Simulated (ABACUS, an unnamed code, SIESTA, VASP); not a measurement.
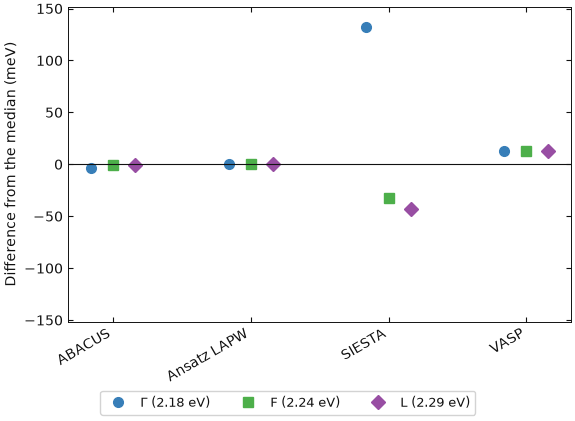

Lowest conduction level at each named k point, counted from the valence-band top at Z, for WS2, space group R3m (No. 160), 3 atoms in the primitive cell; a = 3.158 Å, c = 18.490 Å (hexagonal axes). Four programs ran PBEsol (no spin polarisation, no spin-orbit coupling) on the same cell and 10×10×10 k mesh. The plot shows each result less the median of the plane-wave and all-electron runs, which the legend gives. In reduced coordinates of the cell that was run, F is (0.5, 0.5, 0), L is (0.5, 0, 0) and Z is (0.5, 0.5, 0.5). The smallest gap over all k points computed is less than these values: 1.02 eV in unnamed-code LAPW, from the valence top at Z to the conduction bottom at (0, 0.2, −0.2) in reduced coordinates.

> What spread should one expect between these programs?

The plane-wave and all-electron programs (unnamed-code LAPW, ABACUS and VASP) agree within 18 meV at these points. SIESTA departs by up to +132 meV (at Γ).

| program | kind | valence electrons | Γ (eV) | F (eV) | L (eV) |
| --- | --- | --- | --- | --- | --- |
| ABACUS | plane waves | 26 | 2.174 | 2.241 | 2.286 |
| unnamed-code LAPW | all-electron | – | 2.178 | 2.242 | 2.287 |
| SIESTA | local basis | 26 | 2.310 | 2.210 | 2.244 |
| VASP | plane waves | 26 | 2.191 | 2.255 | 2.300 |

Settings. PseudoDojo NC SR 0.4.1 PBEsol standard, 1007 eV cutoff, Fermi-Dirac smearing of 0.05 eV (ABACUS 3.10.1). all-electron LAPW, Fermi-Dirac smearing of 0.05 eV (unnamed code). PseudoDojo 0.4 standard (PBEsol files), Fermi-Dirac smearing of 0.05 eV (SIESTA 5.4.2). VASP PAW PBE potentials, release 64 (W_sv, S), 520 eV cutoff, Fermi-Dirac smearing of 0.05 eV (VASP 6.6.1).

Spin-orbit coupling is left out, which matters for W. LDA, GGA and most meta-GGA functionals understate gaps. VASP: the PAW data sets were made with another functional. SIESTA: the basis of atomic orbitals isn't converged, which shifts gaps and empty levels.

How long it took:

- unnamed code: 71 s of wall time on 2 threads of an AMD EPYC 7R43 (Zen 3), started by `dft run input.yaml --threads 2 --pin off --max-ram 8192MiB --backend cpu --events-out ev --progress --plain --runs-dir out`.
- ABACUS: on 4 cores (one MPI rank each) of an Intel Xeon 6975P-C (Granite Rapids), started by `OMP_NUM_THREADS=1 mpirun -np 4 abacus > log`.
- VASP: on 1 core of an Intel Xeon Platinum 8488C (Sapphire Rapids), started by `mpirun -np 1 vasp_std > vasp.out`.
- SIESTA: on 1 thread of an Arm Neoverse V2, started by `siesta < WS2.fdf > WS2.out 2>&1`.

Time is that of a single run on a shared host, so it is rough. A run may also have computed things that aren't shown. The unnamed code was a development build.
